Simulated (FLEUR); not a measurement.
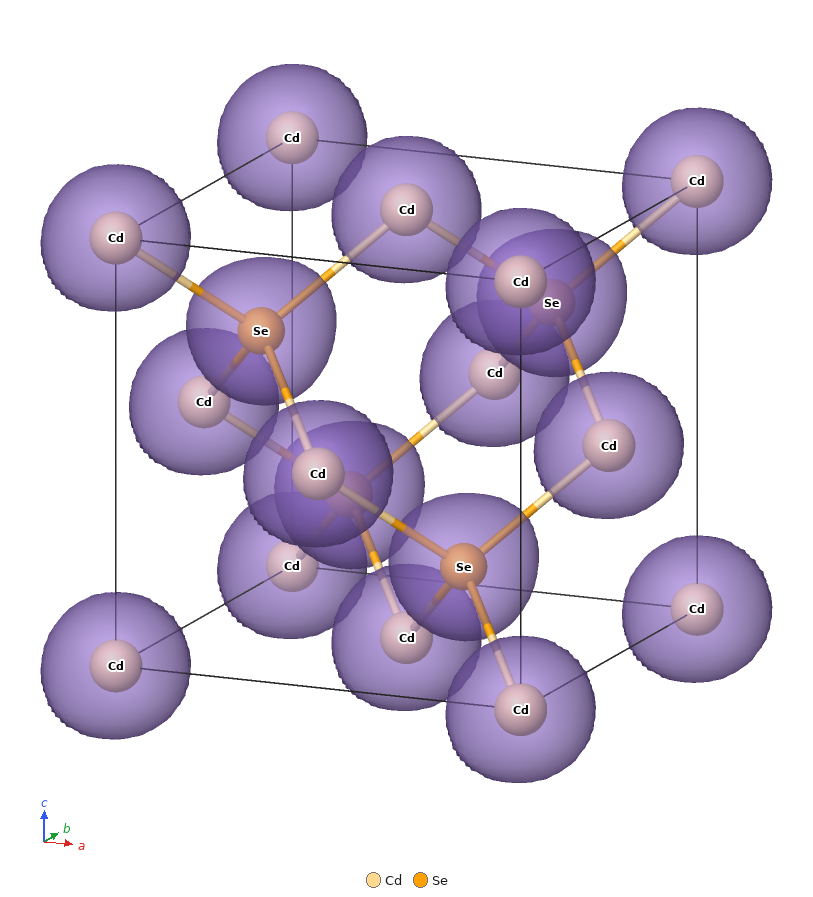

*CdSe. Isosurface of the electron density at 0.5 e/Å³ (purple), seen slightly off an axis. Sticks mark near contacts.*

Space group F-43m; a cell that goes back to a database of computed crystals (as listed there, or changed since), not necessarily the ambient phase.

The calculation used FLEUR, Kohn-Sham DFT of a periodic cell, PBEsol, all-electron.

Input file:

```
<?xml version="1.0" encoding="UTF-8" standalone="no"?>
<fleurInput fleurInputVersion="0.39">
   <comment>
      CdSe                                                                                                
   </comment>
   <calculationSetup>
      <cutoffs Kmax="4.73" Gmax="14.7" GmaxXC="14.7" numbands="0"/>
      <scfLoop itmax="60" minDistance="0.00001" maxIterBroyd="15" imix="Anderson" alpha="0.05" precondParam="0.0" spinf="2.0" sdNocoIR="T"/>
      <coreElectrons ctail="T" frcor="F" kcrel="0" coretail_lmax="0"/>
      <xcFunctional name="PBEs" relativisticCorrections="F"/>
      <magnetism jspins="1"/>
      <soc l_soc="F" theta="0.0" phi="0.0" spav="F"/>
      <expertModes spex="0" secvar="F"/>
      <geometryOptimization l_f="F" forcealpha="1.0" forcemix="BFGS" epsdisp="0.00001" epsforce="0.00001"/>
      <ldaU l_linMix="F" mixParam="0.05" spinf="1.0"/>
   </calculationSetup>
   <cell>
      <bzIntegration valenceElectrons="36.0" mode="hist" fermiSmearingEnergy="0.00183747">
         <kPointListSelection listName="default-1"/>
         <!-- k-points included here -->
         <xi:include xmlns:xi="http://www.w3.org/2001/XInclude" href="kpts.xml"> </xi:include>
      </bzIntegration>
      <!-- symmetry operations included here -->
      <xi:include xmlns:xi="http://www.w3.org/2001/XInclude" href="sym.xml"> </xi:include>
      <bulkLattice scale="1.0">
         <bravaisMatrix>
            <row-1>    0.0000000000000000     5.8019716936013745     5.8019716936013745</row-1>
            <row-2>    5.8019716936013745     0.0000000000000000     5.8019716936013745</row-2>
            <row-3>    5.8019716936013745     5.8019716936013745     0.0000000000000000</row-3>
         </bravaisMatrix>
      </bulkLattice>
   </cell>
   <atomSpecies>
      <species name="Cadmium (Cd)" element="Cd" atomicNumber="48">
         <mtSphere radius="2.44" gridPoints="833" logIncrement="0.015"/>
         <atomicCutoffs lmax="10" lnonsphr="10"/>
         <electronConfig flipSpins="F">
            <coreConfig>(1s1/2) (2s1/2) (2p1/2) (2p3/2) (3s1/2) (3p1/2) (3p3/2) (3d3/2) (3d5/2)</coreConfig>
            <valenceConfig>(4s1/2) (4p1/2) (4p3/2) (5s1/2) (4d3/2) (4d5/2)</valenceConfig>
         </electronConfig>
         <energyParameters s="5" p="5" d="4" f="4"/>
         <lo type="SCLO" l="0" n="4" eDeriv="0"/>
         <lo type="SCLO" l="1" n="4" eDeriv="0"/>
         <lo type="SCLO" l="1" n="4" eDeriv="1"/>
         <lo type="SCLO" l="2" n="4" eDeriv="2"/>
         <lo type="SCLO" l="3" n="4" eDeriv="2"/>
      </species>
      <species name="Selenium (Se)" element="Se" atomicNumber="34">
         <mtSphere radius="2.07" gridPoints="707" logIncrement="0.018"/>
         <atomicCutoffs lmax="9" lnonsphr="9"/>
         <electronConfig flipSpins="F">
            <coreConfig>(1s1/2) (2s1/2) (2p1/2) (2p3/2) (3s1/2) (3p1/2) (3p3/2)</coreConfig>
            <valenceConfig>(3d3/2) (3d5/2) (4s1/2) (4p1/2) (4p3/2)</valenceConfig>
            <stateOccupation state="(4p1/2)" spinUp="0.666667" spinDown="0.666667"/>
            <stateOccupation state="(4p3/2)" spinUp="1.333333" spinDown="1.333333"/>
         </electronConfig>
         <energyParameters s="4" p="4" d="4" f="4"/>
         <lo type="SCLO" l="2" n="3" eDeriv="0"/>
         <lo type="SCLO" l="0" n="4" eDeriv="2"/>
         <lo type="SCLO" l="1" n="4" eDeriv="2"/>
         <lo type="SCLO" l="3" n="4" eDeriv="2"/>
      </species>
   </atomSpecies>
   <atomGroups>
      <atomGroup species="Cadmium (Cd)">
         <relPos label="                   1">.0000000000 .0000000000 .0000000000</relPos>
         <force calculate="T" relaxXYZ="TTT"/>
      </atomGroup>
      <atomGroup species="Selenium (Se)">
         <relPos label="                   2">1.000/4.000 1.000/4.000 1.000/4.000</relPos>
         <force calculate="T" relaxXYZ="TTT"/>
      </atomGroup>
   </atomGroups>
   <output dos="F" band="F" slice="F">
      <checks vchk="F" cdinf="F"/>
      <bandDOS minEnergy="-.5*Htr" maxEnergy="0.5*Htr" sigma="0.015" storeEVData="T"/>
      <vacuumDOS vacdos="F" integ="F" star="F" nstars="0" locx1="0.0" locy1="0.0" locx2="0.0" locy2="0.0" nstm="0" tworkf="0.0"/>
      <unfoldingBand unfoldBand="F" supercellX="1" supercellY="1" supercellZ="1"/>
      <plotting iplot="0" polar="F">
         <plot TwoD="T" vec1="  1.0  0.0  0.0" vec2="  0.0  1.0  0.0" vec3="  0.0  0.0  1.0" zero="  0.0  0.0  0.0" file="plot"/>
      </plotting>
      <chargeDensitySlicing numkpt="0" minEigenval="0.0" maxEigenval="0.0" nnne="0" pallst="F"/>
      <specialOutput eonly="F"/>
      <moessbauerParams electricFieldGradient="T" isomerShift="T" coreHyperfine="T" valenceHyperfine="T"/>
      <magneticCircularDichroism mcd="F" energyLo="-10.0" energyUp="0.0"/>
   </output>
  <!-- We include the file relax.xml here to enable relaxations (see documentation) -->
  <xi:include xmlns:xi="http://www.w3.org/2001/XInclude" href="relax.xml"> <xi:fallback/> </xi:include>
</fleurInput>
```

Run with:

```sh
inpgen -f crystal.txt -profile fastHighL; fleur_MPI
```

Below, planes, directions and counts refer to the conventional cell (a = 6.14 Å, b = 6.14 Å, c = 6.14 Å, α = 90.00°, β = 90.00°, γ = 90.00°).

How is the density connected at this value?

At this value the density breaks into separate islands. It bridges none of the near contacts. It is pinched off along the sampled Cd–Se (2.66 Å) contacts. On the grid the lowest density along these lines, outside the cores, is 0.36 e/Å³ (Cd–Se, 2.66 Å).

Does the calculation give a band gap?

It is gapped, with a Kohn–Sham gap of 0.43 eV on the k-point mesh, an upper bound to the gap of this method.

Cost: the PBEsol single point behind this (2 atoms in its input) took 4.2 min of wall time on one thread of Arm Neoverse V2. The host was shared with other jobs, which can slow a run.
